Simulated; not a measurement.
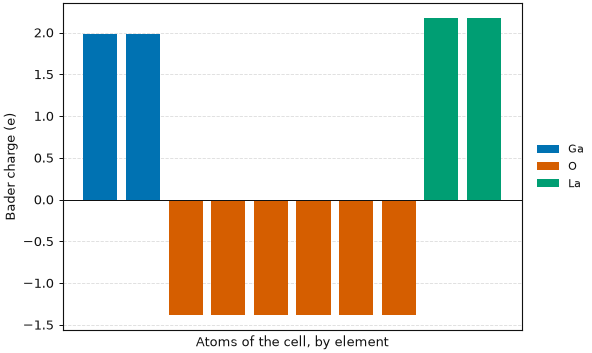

What does the plot show?

Bader charges of the atoms (positive: electrons lost). System: LaGaO$_{3}$, space group R-3c (No. 167), 10 atoms in the cell, a database entry, rescaled. Method: DFT with r2SCAN, PAW plane waves, no spin polarisation, 6×6×6 k mesh.

The Bader charges are La +2.17 e, Ga +1.99 e and O −1.39 e. Summed over the cell, La gives up most (4.3 e) and O takes most (8.3 e).

The cell is at −10 GPa in this functional.

Timing: the run behind this (10 atoms in its input) took 1.8 min of wall time on one thread (processor not recorded). The program was a development build.
